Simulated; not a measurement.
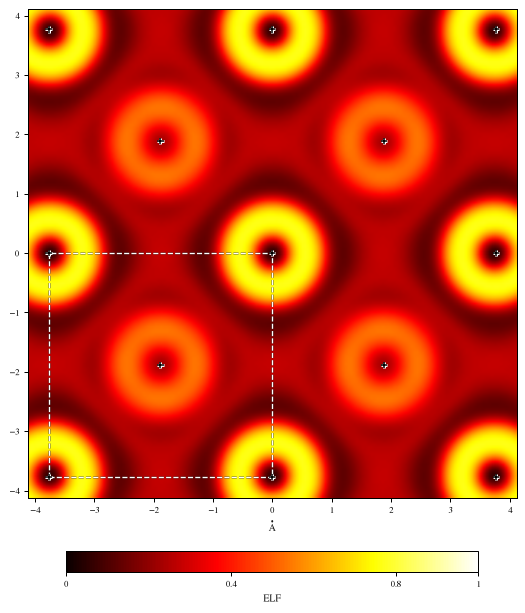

The electron localisation function on a plane through atoms (crosses mark nuclei in the plane).

Level of theory: DFT PBE, scalar-relativistic, plane waves, PAW.

Candidates:
A. NbPd₃, a = 3.77 Å, b = 3.77 Å, c = 7.74 Å, α = 90.00°, β = 90.00°, γ = 90.00°. Space group I4/mmm; changed on purpose from its base cell (volume × 0.88, shape and atoms relaxed); computed pressure about 35 GPa in this cell; computed without spin polarisation.
B. Ta, a = 3.32 Å, b = 3.32 Å, c = 3.32 Å, α = 90.00°, β = 90.00°, γ = 90.00°. Space group Im-3m; computed without spin polarisation.
C. Sn₂Pt, a = 6.55 Å, b = 6.55 Å, c = 6.55 Å, α = 90.00°, β = 90.00°, γ = 90.00°. Space group Fm-3m.

### Which system is this?

Candidate A: NbPd₃ on the (001) plane of the conventional cell, which holds Nb and Pd. Nb–Pd (2.66 Å): the ELF is about 0.25 at the midpoint; no localised pair shows between them.

Time and hardware: 3 timed runs behind this took 13 s to 2 min of wall time each, on one thread of various Arm Neoverse and Intel Xeon processors. The hosts were shared with other jobs. The program was a development build.
